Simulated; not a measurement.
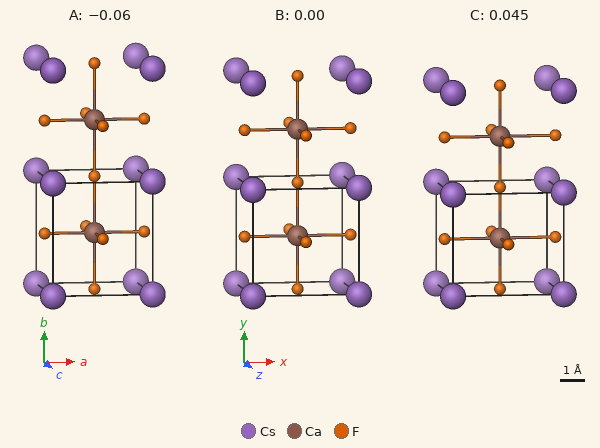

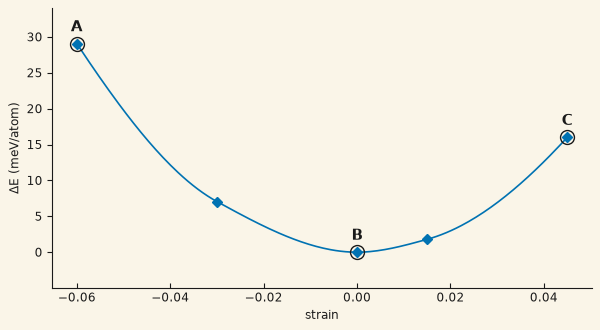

Energy scan for a crystal of CsCaF₃ (Pm-3m), in which the cell is strained along x and oppositely along y, with the atoms kept at their fractional coordinates. x, y and z are the Cartesian axes of the input. The lettered frames are marked on the plot. The picture is a ball-and-stick view of the cell of the calculation, repeated 1 × 2 × 1 with one cell outlined, seen along the c axis, with a slight tilt.

Method: DFT LDA, scalar-relativistic, plane waves, PAW. Set-up: plane-wave cutoff 420 eV; k-point mesh 6 × 6 × 6; occupations gaussian; smearing width 0.05 eV; no spin polarisation. Energies (free energies at the smearing named) are counted from the cell as listed in its source, which wasn't relaxed.

Q: What does the scan show?

A: The lowest computed point lies at the strain 0.00 (0.0 meV/atom). The unrelaxed reference is under a pressure of −4.1 GPa. The distortion takes the space group from Pm-3m to Pmmm. At the strain −0.06 the cell of the drawing goes a 4.521 → 4.249 Å, b 4.521 → 4.792 Å.

The computed points:

```
strain  ΔE (meV/atom)
−0.060           29.0
−0.030            7.1
 0.000            0.0
 0.015            1.8
 0.045           16.0
```

Time and hardware: 5 of the runs behind this (LDA single point; inputs of 5 atoms) took 2.3 to 6.8 s of wall time each (median 6.6 s), on one thread (processor not recorded). The program was a development build.
